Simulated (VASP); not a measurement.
# Ge: 7 runs along one coordinate

System: Ge (2 atoms in the cell).
Method: Kohn-Sham DFT of a periodic cell, PBE, VASP PAW PBE potentials, recommended, no spin polarisation (VASP 6.6.1).

The 7 runs differ only in the geometry, by an even scaling of the cell at fixed fractional positions. The structure derives from a Materials Project entry.

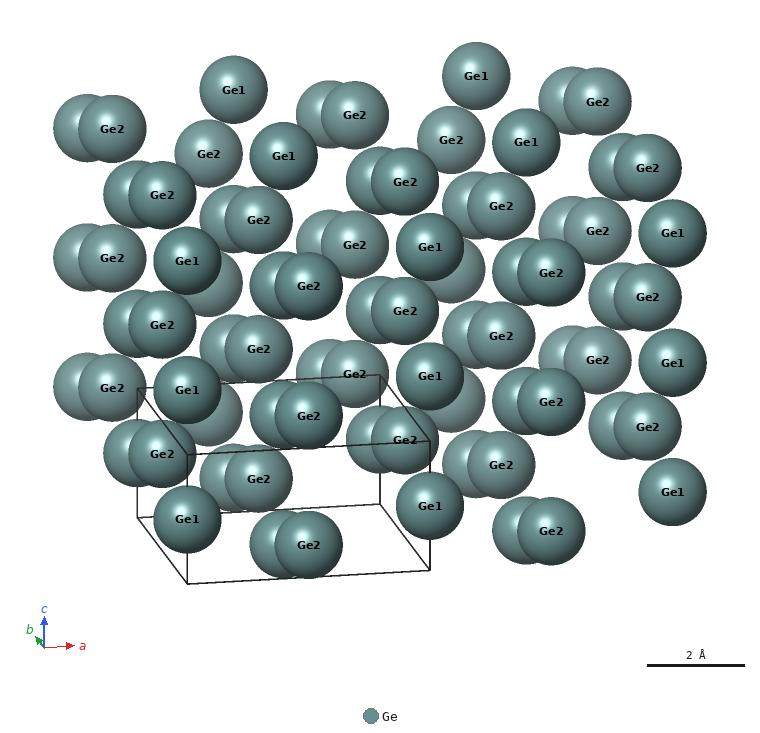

Figure 1. The structure of run 4 (spheres-only view of the cell 2 times as large as that of the calculation, set on its symmetry axes, repeated 2 × 2 × 3, seen slightly off an axis; atoms are numbered from 1 in the order of the input).

**INCAR of run 4**
```
  PREC = Accurate
  ENCUT = 520
  EDIFF = 1E-7
  ISMEAR = -1
  SIGMA = 0.05
  LREAL = F
  LASPH = T
  NELM = 60
  ALGO = Normal
  ISIF = 2
  LWAVE = F
  LCHARG = F
  GGA = PE
  NBANDS = 21
```

**KPOINTS of run 4**
```
regular mesh
0
Gamma
  11 11 11
```

**POSCAR of run 4**
```
Ge
1.0
   -2.5744897190      2.5744897190      1.3974126432
    2.5744897190     -2.5744897190      1.3974126432
    2.5744897190      2.5744897190     -1.3974126432
Ge
2
Direct
    0.5000000000      0.5000000000      0.0000000000
    0.2500000000      0.7500000000      0.5000000000
```

Command:
```bash
cat potpaw_PBE.64/Ge_d/POTCAR > POTCAR
mpirun -np 1 vasp_std > vasp.out
```

Run 3 has the same physical settings and fractional positions; its lattice vectors (Å) are:
```
  -2.557211    2.557211    1.388034
   2.557211   -2.557211    1.388034
   2.557211    2.557211   -1.388034
```

**Results, with one run withheld**

```csv
run,volume per atom (Å³),"free energy per atom, from the lowest run given (meV)",pressure (GPa)
1,17.413,49.82,9.02
2,17.783,31.35,6.88
3,18.154,?,?
4,18.524,8.02,3.22
5,18.895,2.28,1.65
6,19.265,0.00,0.24
7,19.636,0.82,−1.04
```

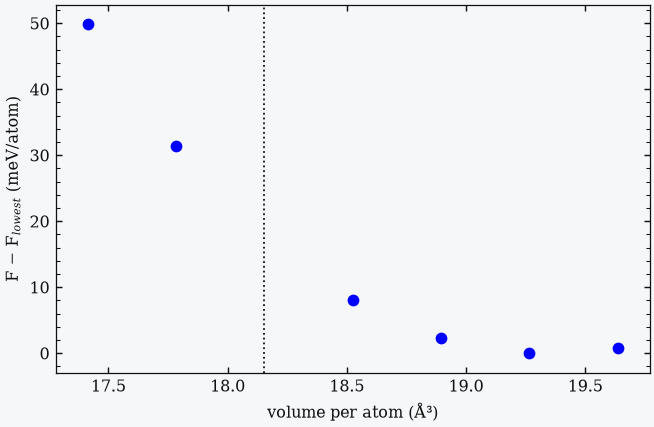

Figure 2. Free energy per atom of the runs given; the dotted line marks run 3.

Estimate the energy of run 3 from the others.

A cubic polynomial in V^(−2/3) (the Birch–Murnaghan form), fitted to the 6 runs given, misses them by under 0.01 meV per atom. With x = V^(−2/3) − 0.14266 Å⁻², it reads F = 7.3252 + 3801.2 x + 4.9067e+05 x² + 6.6241e+05 x³ (meV per atom). At run 3 it gives 17.55 meV per atom, and the run itself gives 17.58. The slope of the fit gives a pressure −dF/dV of 5.01 GPa there, and the run prints 4.95 GPa. The two needn't agree exactly: the fit is approximate, and the printed stress carries an error of its own. The fit has its minimum at 19.347 Å³ per atom, where V d²F/dV² gives 68.4 GPa. Cell shape and fractional positions are held, so this is the stiffness under even scaling; the relaxed bulk modulus wasn't computed.

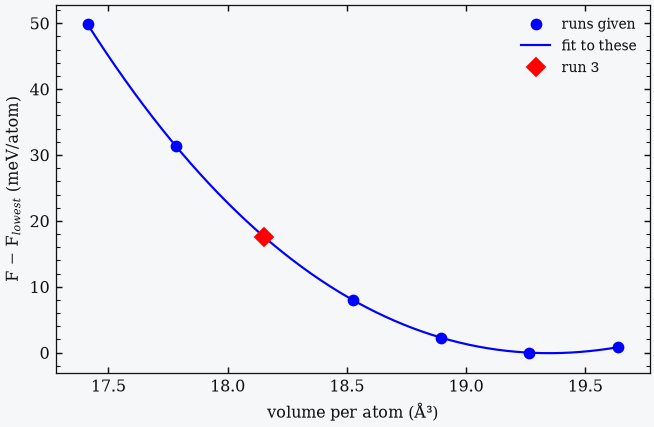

Figure 3. The fit and the withheld run.

**OSZICAR and lines of OUTCAR (run 3)**
```
N       E                     dE             d eps       ncg     rms          rms(c)
DAV:   1     0.175162002627E+03    0.17516E+03   -0.14035E+04  6013   0.387E+03
DAV:   2     0.148952031289E+02   -0.16027E+03   -0.15533E+03  5307   0.585E+02
DAV:   3    -0.793594345820E+01   -0.22831E+02   -0.22651E+02  5987   0.132E+02
DAV:   4    -0.855588705159E+01   -0.61994E+00   -0.61944E+00  5942   0.255E+01
DAV:   5    -0.856495014097E+01   -0.90631E-02   -0.90629E-02  5941   0.333E+00    0.219E+00
DAV:   6    -0.855168162578E+01    0.13269E-01   -0.17467E-02  7140   0.229E+00    0.124E+00
DAV:   7    -0.854581203824E+01    0.58696E-02   -0.12820E-02  7175   0.172E+00    0.111E-01
DAV:   8    -0.854565117896E+01    0.16086E-03   -0.19860E-03  6605   0.807E-01    0.408E-02
DAV:   9    -0.854565491625E+01   -0.37373E-05   -0.60922E-05  6769   0.114E-01    0.116E-02
DAV:  10    -0.854565414714E+01    0.76911E-06   -0.35036E-06  7005   0.231E-02    0.170E-03
DAV:  11    -0.854565382128E+01    0.32586E-06   -0.10877E-07  4495   0.513E-03    0.351E-04
DAV:  12    -0.854565378628E+01    0.35001E-07   -0.31601E-08  3431   0.321E-03
   1 F= -.85456538E+01 E0= -.85416568E+01  d E =-.799404E-02
[... from OUTCAR:]
  free energy    TOTEN  =        -8.54565379 eV
  energy without entropy =       -8.53765975  energy(sigma->0) =       -8.54165677
 E-fermi :   7.0644     XC(G=0): -11.4221     alpha+bet :-12.9889
  free  energy   TOTEN  =        -8.5456537863 eV
  energy  without entropy=       -8.5376597491  energy(sigma->0) =       -8.54165677
```

Run times: 6 timed runs behind this (PBE equation of state; inputs of 2 atoms) took 31 to 40 s of wall time each (median 40 s), on one MPI rank of Intel Xeon 6975P-C (Granite Rapids). The hosts were shared with other jobs, which can slow a run.
